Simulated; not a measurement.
System: LaTiO$_{3}$.

Space group Pm-3m; the calculation finds a residual pressure of about 5 GPa at this fixed cell. It comes out metallic at this level (no spin, no Hubbard term), which in such compounds can be an artefact.

```
La Ti O
1.0
     3.92000    0.00000    0.00000
     0.00000    3.92000    0.00000
     0.00000    0.00000    3.92000
La Ti O
1 1 3
Direct
  0.00000 0.00000 0.00000
  0.50000 0.50000 0.50000
  0.50000 0.50000 0.00000
  0.00000 0.50000 0.50000
  0.50000 0.00000 0.50000
```

Level of theory: DFT PBE, scalar-relativistic, plane waves, PAW.

Question: What makes up the frontier states of this crystal?

Answer: The calculation finds no gap at the Fermi level (semilocal functionals can close small gaps). The states at the Fermi level: Ti 3d (65 %), La 4f (15 %) and La 5d (15 %) (semilocal functionals place f levels too near the Fermi level) by Löwdin projection on a minimal orbital set; in space Ti about 50 %, O about 30 % and La about 25 %. The two measures disagree here: the projection uses a minimal set of atomic orbitals, while the spatial cells share out diffuse density by volume.

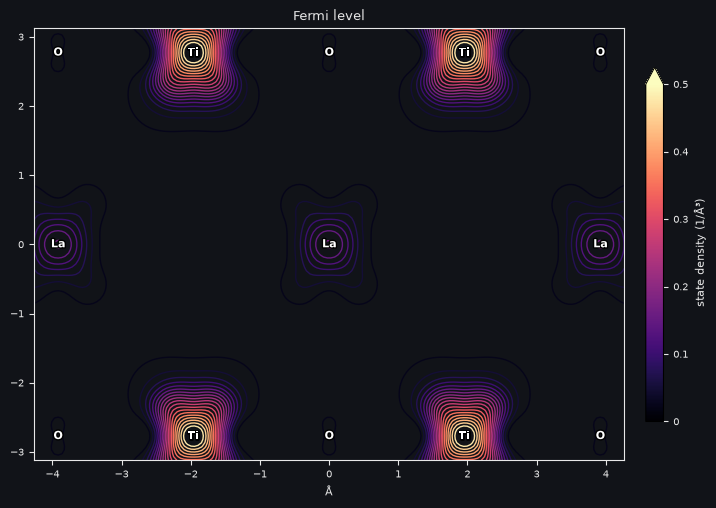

Computed densities of these states (window −0.25 to +0.25 eV about the Fermi level) on the (011) plane of the conventional cell.

In a PAW calculation such maps are meaningful between the atoms, not at the nuclei.

The run took 2.3 s on 2 threads of Arm Neoverse N1, on a shared host, peak memory 0.36 GiB.
